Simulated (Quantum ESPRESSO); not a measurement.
Electronic-structure run, with input and output: GaCuSe2 (part 1 of 3)

System: GaCuSe2 (I-42d, 8 atoms in the cell).
Method: Kohn-Sham DFT of a periodic cell, PBEsol, GBRV 1.5 PBEsol, no spin polarisation (Quantum ESPRESSO 7.5).

The structure derives from an entry of the Crystallography Open Database.

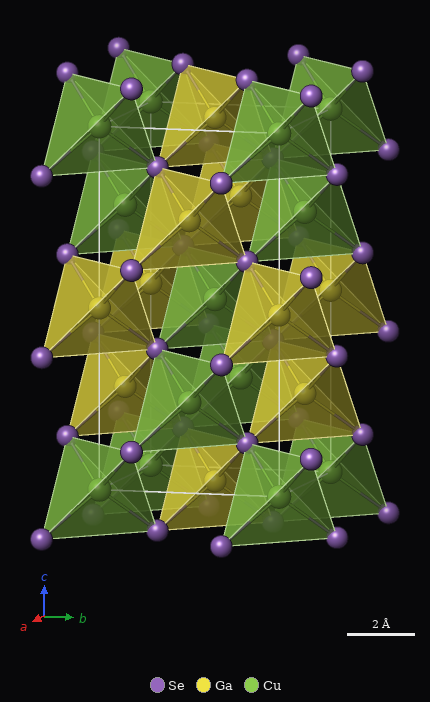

Fig. 1: The structure (polyhedral view of the cell 2 times as large as that of the calculation, set on its symmetry axes, seen slightly off an axis; polyhedra are completed across the faces of the cell).

### The input
```
&CONTROL
  calculation = 'scf'
  prefix = 'pwscf'
  outdir = './tmp'
  pseudo_dir = './pseudo'
  tprnfor = .true.
  tstress = .true.
  disk_io = 'low'
/
&SYSTEM
  ibrav = 0
  celldm(1) = 8
  nat = 8
  ntyp = 3
  ecutwfc = 56
  ecutrho = 448
  nbnd = 64
  occupations = 'smearing'
  smearing = 'fd'
  degauss = 0.00367493
/
&ELECTRONS
  conv_thr = 1.6d-09
  electron_maxstep = 120
  mixing_beta = 0.5
/
ATOMIC_SPECIES
Se    78.9710 se_pbesol_v1.uspp.F.UPF
Ga    69.7230 ga_pbesol_v1.4.uspp.F.UPF
Cu    63.5460 cu_pbesol_v1.2.uspp.F.UPF
CELL_PARAMETERS alat
 -0.6636600041803   0.6636600041803   1.3022575156327
  0.6636600041803  -0.6636600041803   1.3022575156327
  0.6636600041803   0.6636600041803  -1.3022575156327
ATOMIC_POSITIONS crystal
Se     0.1256200000    0.6250000000    0.0006200000
Se     0.8750000000    0.8743800000    0.4993800000
Se     0.6243800000    0.1250000000    0.9993800000
Se     0.3750000000    0.3756200000    0.5006200000
Ga     0.2500000000    0.7500000000    0.5000000000
Ga     0.5000000000    0.5000000000    0.0000000000
Cu     0.7500000000    0.2500000000    0.5000000000
Cu     0.0000000000    0.0000000000    0.0000000000
K_POINTS automatic
7 7 7 0 0 0
```

### File bands.in
```
&CONTROL
  calculation = 'bands'
  prefix = 'pwscf'
  outdir = './tmp'
  pseudo_dir = './pseudo'
  disk_io = 'low'
  verbosity = 'high'
/
&SYSTEM
  ibrav = 0
  celldm(1) = 8
  nat = 8
  ntyp = 3
  ecutwfc = 56
  ecutrho = 448
  nbnd = 64
  occupations = 'smearing'
  smearing = 'fd'
  degauss = 0.00367493
/
&ELECTRONS
  conv_thr = 1d-08
  electron_maxstep = 120
  mixing_beta = 0.5
  diago_full_acc = .true.
  startingwfc = 'random'
/
ATOMIC_SPECIES
Se    78.9710 se_pbesol_v1.uspp.F.UPF
Ga    69.7230 ga_pbesol_v1.4.uspp.F.UPF
Cu    63.5460 cu_pbesol_v1.2.uspp.F.UPF
CELL_PARAMETERS alat
 -0.6636600041803   0.6636600041803   1.3022575156327
  0.6636600041803  -0.6636600041803   1.3022575156327
  0.6636600041803   0.6636600041803  -1.3022575156327
ATOMIC_POSITIONS crystal
Se     0.1256200000    0.6250000000    0.0006200000
Se     0.8750000000    0.8743800000    0.4993800000
Se     0.6243800000    0.1250000000    0.9993800000
Se     0.3750000000    0.3756200000    0.5006200000
Ga     0.2500000000    0.7500000000    0.5000000000
Ga     0.5000000000    0.5000000000    0.0000000000
Cu     0.7500000000    0.2500000000    0.5000000000
Cu     0.0000000000    0.0000000000    0.0000000000
K_POINTS crystal
60
 0.0000000000  0.0000000000  0.0000000000 1
 0.0000000000  0.0000000000  0.0625000000 1
 0.0000000000  0.0000000000  0.1250000000 1
 0.0000000000  0.0000000000  0.1875000000 1
 0.0000000000  0.0000000000  0.2500000000 1
 0.0000000000  0.0000000000  0.3125000000 1
 0.0000000000  0.0000000000  0.3750000000 1
 0.0000000000  0.0000000000  0.4375000000 1
 0.0000000000  0.0000000000  0.5000000000 1
-0.1298576533  0.1298576533  0.5000000000 1
-0.1761254466  0.1761254466  0.4537322067 1
-0.2223932399  0.2223932399  0.4074644133 1
-0.2686610333  0.2686610333  0.3611966200 1
-0.3149288266  0.3149288266  0.3149288266 1
-0.2755627233  0.2755627233  0.2755627233 1
-0.2361966200  0.2361966200  0.2361966200 1
-0.1968305166  0.1968305166  0.1968305166 1
-0.1574644133  0.1574644133  0.1574644133 1
-0.1180983100  0.1180983100  0.1180983100 1
-0.0787322067  0.0787322067  0.0787322067 1
-0.0393661033  0.0393661033  0.0393661033 1
 0.0000000000  0.0000000000  0.0000000000 1
 0.0833333333  0.0833333333 -0.0833333333 1
 0.1666666667  0.1666666667 -0.1666666667 1
 0.2500000000  0.2500000000 -0.2500000000 1
 0.3333333333  0.3333333333 -0.3333333333 1
 0.4166666667  0.4166666667 -0.4166666667 1
 0.5000000000  0.5000000000 -0.5000000000 1
 0.4537322067  0.5462677933 -0.4537322067 1
 0.4074644133  0.5925355867 -0.4074644133 1
 0.3611966200  0.6388033800 -0.3611966200 1
 0.3149288266  0.6850711734 -0.3149288266 1
 0.2099525511  0.6233807822 -0.2099525511 1
 0.1049762755  0.5616903911 -0.1049762755 1
 0.0000000000  0.5000000000  0.0000000000 1
 0.0357142857  0.4642857143  0.0357142857 1
 0.0714285714  0.4285714286  0.0714285714 1
 0.1071428571  0.3928571429  0.1071428571 1
 0.1428571429  0.3571428571  0.1428571429 1
 0.1785714286  0.3214285714  0.1785714286 1
 0.2142857143  0.2857142857  0.2142857143 1
 0.2500000000  0.2500000000  0.2500000000 1
 0.3125000000  0.3125000000  0.1550355867 1
 0.3750000000  0.3750000000  0.0600711734 1
 0.4375000000  0.4375000000 -0.0348932399 1
 0.5000000000  0.5000000000 -0.1298576533 1
 0.5000000000  0.5000000000 -0.1709845807 1
 0.5000000000  0.5000000000 -0.2121115081 1
 0.5000000000  0.5000000000 -0.2532384355 1
 0.5000000000  0.5000000000 -0.2943653629 1
 0.5000000000  0.5000000000 -0.3354922903 1
 0.5000000000  0.5000000000 -0.3766192178 1
 0.5000000000  0.5000000000 -0.4177461452 1
 0.5000000000  0.5000000000 -0.4588730726 1
 0.5000000000  0.5000000000 -0.5000000000 1
 0.0000000000  0.0000000000  0.5000000000 1
 0.0625000000  0.0625000000  0.4375000000 1
 0.1250000000  0.1250000000  0.3750000000 1
 0.1875000000  0.1875000000  0.3125000000 1
 0.2500000000  0.2500000000  0.2500000000 1
```

Launch command:
```bash
OMP_NUM_THREADS=1 mpirun -n 2 pw.x -nk 2 -in pw.in > pw.out
OMP_NUM_THREADS=1 mpirun -n 2 pw.x -nk 2 -in bands.in > bands.out
```

### Log
```
This program is part of the open-source Quantum ESPRESSO suite
     for quantum simulation of materials; please cite
         "P. Giannozzi et al., J. Phys.:Condens. Matter 21 395502 (2009);
         "P. Giannozzi et al., J. Phys.:Condens. Matter 29 465901 (2017);
         "P. Giannozzi et al., J. Chem. Phys. 152 154105 (2020);
          URL
     in publications or presentations arising from this work. More details at

     Message from routine setup:
     using ibrav=0 with symmetry is DISCOURAGED, use correct ibrav instead

     K-points division:     npool     =       2
     Subspace diagonalization in iterative solution of the eigenvalue problem:
     a serial algorithm will be used

     G-vector sticks info
     --------------------
     sticks:   dense  smooth     PW     G-vecs:    dense   smooth      PW
     Sum        5593    2795    809               188135    66589   10287

     Using Slab Decomposition

     bravais-lattice index     =            0
     lattice parameter (alat)  =       8.0000  a.u.
     unit-cell volume          =    1174.6761 (a.u.)^3
     number of atoms/cell      =            8
     number of atomic types    =            3
     number of electrons       =       100.00
     number of Kohn-Sham states=           64
     kinetic-energy cutoff     =      56.0000  Ry
     charge density cutoff     =     448.0000  Ry
     scf convergence threshold =      1.6E-09
     mixing beta               =       0.5000
     number of iterations used =            8  plain     mixing
     Exchange-correlation= SLA  PW   PSX  PSC
                           (   1   4  10   8   0   0   0)

     celldm(1)=   8.000000  celldm(2)=   0.000000  celldm(3)=   0.000000
     celldm(4)=   0.000000  celldm(5)=   0.000000  celldm(6)=   0.000000

     crystal axes: (cart. coord. in units of alat)
               a(1) = (  -0.663660   0.663660   1.302258 )
               a(2) = (   0.663660  -0.663660   1.302258 )
               a(3) = (   0.663660   0.663660  -1.302258 )

     reciprocal axes: (cart. coord. in units 2 pi/alat)
               b(1) = ( -0.000000  0.753398  0.383949 )
               b(2) = (  0.753398 -0.000000  0.383949 )
               b(3) = (  0.753398  0.753398  0.000000 )

     PseudoPot. # 1 for Se read from file:
     se_pbesol_v1.uspp.F.UPF
     Pseudo is Ultrasoft + core correction, Zval =  6.0
     Generated by new atomic code, or converted to UPF format
     Using radial grid of  877 points,  6 beta functions with:
                l(1) =   0
                l(2) =   0
                l(3) =   1
                l(4) =   1
                l(5) =   2
                l(6) =   2
     Q(r) pseudized with  8 coefficients,  rinner =    1.300   1.300   1.300
                                                       1.300   1.300

     PseudoPot. # 2 for Ga read from file:
     ga_pbesol_v1.4.uspp.F.UPF
     Pseudo is Ultrasoft + core correction, Zval = 19.0
     Generated by new atomic code, or converted to UPF format
     Using radial grid of  871 points,  6 beta functions with:
                l(1) =   0
                l(2) =   0
                l(3) =   1
                l(4) =   1
                l(5) =   2
                l(6) =   2
     Q(r) pseudized with  8 coefficients,  rinner =    1.250   1.250   1.250
                                                       1.250   1.250

     PseudoPot. # 3 for Cu read from file:
     cu_pbesol_v1.2.uspp.F.UPF
     Pseudo is Ultrasoft + core correction, Zval = 19.0
     Generated by new atomic code, or converted to UPF format
     Using radial grid of  867 points,  6 beta functions with:
                l(1) =   0
                l(2) =   0
                l(3) =   1
                l(4) =   1
                l(5) =   2
                l(6) =   2
     Q(r) pseudized with  8 coefficients,  rinner =    1.150   1.150   1.150
                                                       1.150   1.150

     atomic species   valence    mass     pseudopotential
     Se                6.00    78.97100     Se( 1.00)
     Ga               19.00    69.72300     Ga( 1.00)
     Cu               19.00    63.54600     Cu( 1.00)

      8 Sym. Ops. (no inversion) found ( 4 have fractional translation)

   Cartesian axes

     site n.     atom                  positions (alat units)
         1        Se     tau(   1) = (   0.3318300  -0.3310071   0.9766931  )
         2        Se     tau(   2) = (   0.3310071   0.3318300   1.6278219  )
         3        Se     tau(   3) = (   0.3318300   0.9946671  -0.3255644  )
         4        Se     tau(   4) = (   0.3326529   0.3318300   0.3255644  )
         5        Ga     tau(   5) = (   0.6636600   0.0000000   0.6511288  )
         6        Ga     tau(   6) = (   0.0000000   0.0000000   1.3022575  )
         7        Cu     tau(   7) = (   0.0000000   0.6636600   0.6511288  )
         8        Cu     tau(   8) = (   0.0000000   0.0000000   0.0000000  )

     number of k points=    40  Fermi-Dirac smearing, width (Ry)=  0.0037
                       cart. coord. in units 2pi/alat
        k(    1) = (   0.0000000   0.0000000   0.0000000), wk =   0.0058309
        k(    2) = (   0.1076283   0.1076283   0.0000000), wk =   0.0233236
        k(    3) = (   0.2152565   0.2152565   0.0000000), wk =   0.0233236
        k(    4) = (   0.3228848   0.3228848   0.0000000), wk =   0.0233236
        k(    5) = (   0.1076283  -0.0000000   0.0548498), wk =   0.0466472
        k(    6) = (   0.2152565   0.1076283   0.0548498), wk =   0.0932945
        k(    7) = (   0.3228848   0.2152565   0.0548498), wk =   0.0932945
        k(    8) = (   0.4305130   0.3228848   0.0548498), wk =   0.0466472
        k(    9) = (   0.2152565  -0.0000000   0.1096996), wk =   0.0466472
        k(   10) = (   0.3228848   0.1076283   0.1096996), wk =   0.0932945
        k(   11) = (   0.4305130   0.2152565   0.1096996), wk =   0.0932945
        k(   12) = (   0.1076283  -0.1076283   0.1096996), wk =   0.0466472
        k(   13) = (   0.3228848  -0.0000000   0.1645494), wk =   0.0466472
        k(   14) = (   0.4305130   0.1076283   0.1645494), wk =   0.0932945
        k(   15) = (   0.5381413   0.2152565   0.1645494), wk =   0.0466472
        k(   16) = (   0.1076283  -0.2152565   0.1645494), wk =   0.0932945
        k(   17) = (   0.2152565   0.2152565   0.1096996), wk =   0.0466472
        k(   18) = (   0.3228848   0.3228848   0.1096996), wk =   0.0466472
        k(   19) = (  -0.0000000  -0.0000000   0.1096996), wk =   0.0116618
        k(   20) = (   0.3228848   0.2152565   0.1645494), wk =   0.0932945
        k(   21) = (   0.4305130   0.3228848   0.1645494), wk =   0.0466472
        k(   22) = (  -0.0000000  -0.1076283   0.1645494), wk =   0.0466472
        k(   23) = (  -0.0000000  -0.2152565   0.2193992), wk =   0.0466472
        k(   24) = (   0.1076283  -0.1076283   0.2193992), wk =   0.0466472
        k(   25) = (  -0.0000000   0.4305130  -0.1096996), wk =   0.0466472
        k(   26) = (  -0.6457696  -0.2152565  -0.1096996), wk =   0.0932945
        k(   27) = (   0.0000000   0.3228848  -0.0548498), wk =   0.0466472
        k(   28) = (   0.1076283   0.4305130  -0.0548498), wk =   0.0932945
        k(   29) = (  -0.5381413  -0.2152565  -0.0548498), wk =   0.0466472
        k(   30) = (  -0.0000000   0.2152565  -0.0000000), wk =   0.0233236
        k(   31) = (   0.1076283   0.3228848  -0.0000000), wk =   0.0466472
        k(   32) = (   0.2152565   0.4305130  -0.0000000), wk =   0.0466472
        k(   33) = (  -0.0000000  -0.0000000   0.2193992), wk =   0.0116618
        k(   34) = (  -0.0000000  -0.1076283   0.2742490), wk =   0.0466472
        k(   35) = (  -0.0000000   0.5381413  -0.0548498), wk =   0.0466472
        k(   36) = (  -0.6457696  -0.1076283  -0.0548498), wk =   0.0466472
        k(   37) = (   0.0000000   0.4305130  -0.0000000), wk =   0.0233236
        k(   38) = (   0.1076283   0.5381413  -0.0000000), wk =   0.0466472
        k(   39) = (  -0.0000000  -0.0000000   0.3290988), wk =   0.0116618
        k(   40) = (  -0.0000000   0.6457696  -0.0000000), wk =   0.0233236

     Dense  grid:   188135 G-vectors     FFT dimensions: (  96,  96,  90)

     Smooth grid:    66589 G-vectors     FFT dimensions: (  64,  64,  64)

     Initial potential from superposition of free atoms

     starting charge      95.9997, renormalised to     100.0000
     Starting wfcs are   66 randomized atomic wfcs

     Self-consistent Calculation

     iteration #  1     ecut=    56.00 Ry     beta= 0.50
     Davidson diagonalization with overlap
     ethr =  1.00E-02,  avg # of iterations =  4.6

     total energy              =   -1802.58772962 Ry
     estimated scf accuracy    <      15.62739220 Ry

     iteration #  2     ecut=    56.00 Ry     beta= 0.50
     Davidson diagonalization with overlap
     ethr =  1.00E-02,  avg # of iterations =  3.0

     total energy              =   -1809.22003093 Ry
     estimated scf accuracy    <       9.38257647 Ry

     iteration #  3     ecut=    56.00 Ry     beta= 0.50
     Davidson diagonalization with overlap
     ethr =  9.38E-03,  avg # of iterations =  2.0

     total energy              =   -1810.41792890 Ry
     estimated scf accuracy    <       0.61826511 Ry

     iteration #  4     ecut=    56.00 Ry     beta= 0.50
     Davidson diagonalization with overlap
     ethr =  6.18E-04,  avg # of iterations =  2.1

     total energy              =   -1810.49587101 Ry
     estimated scf accuracy    <       0.16360546 Ry

     iteration #  5     ecut=    56.00 Ry     beta= 0.50
     Davidson diagonalization with overlap
     ethr =  1.64E-04,  avg # of iterations =  2.9

     total energy              =   -1810.48274591 Ry
     estimated scf accuracy    <       0.04437892 Ry

     iteration #  6     ecut=    56.00 Ry     beta= 0.50
     Davidson diagonalization with overlap
     ethr =  4.44E-05,  avg # of iterations =  5.0

     total energy              =   -1810.49248981 Ry
     estimated scf accuracy    <       0.00786418 Ry

     iteration #  7     ecut=    56.00 Ry     beta= 0.50
     Davidson diagonalization with overlap
     ethr =  7.86E-06,  avg # of iterations =  5.4

     total energy              =   -1810.49330488 Ry
     estimated scf accuracy    <       0.00111048 Ry

     iteration #  8     ecut=    56.00 Ry     beta= 0.50
     Davidson diagonalization with overlap
     ethr =  1.11E-06,  avg # of iterations =  5.0

     total energy              =   -1810.49361097 Ry
     estimated scf accuracy    <       0.00003072 Ry

     iteration #  9     ecut=    56.00 Ry     beta= 0.50
     Davidson diagonalization with overlap
     ethr =  3.07E-08,  avg # of iterations =  6.7

     total energy              =   -1810.49365032 Ry
     estimated scf accuracy    <       0.00001249 Ry

     iteration # 10     ecut=    56.00 Ry     beta= 0.50
     Davidson diagonalization with overlap
     ethr =  1.25E-08,  avg # of iterations =  2.3

     total energy              =   -1810.49365247 Ry
     estimated scf accuracy    <       0.00000008 Ry

     iteration # 11     ecut=    56.00 Ry     beta= 0.50
     Davidson diagonalization with overlap
     ethr =  7.56E-11,  avg # of iterations = 13.3

     total energy              =   -1810.49365310 Ry
     estimated scf accuracy    <       0.00000017 Ry
```

The PBEsol band structure behind this (8 atoms in its input) took 14 min of wall time on 2 MPI ranks of AMD EPYC 9R45 (Zen 5). The host was shared with other jobs.
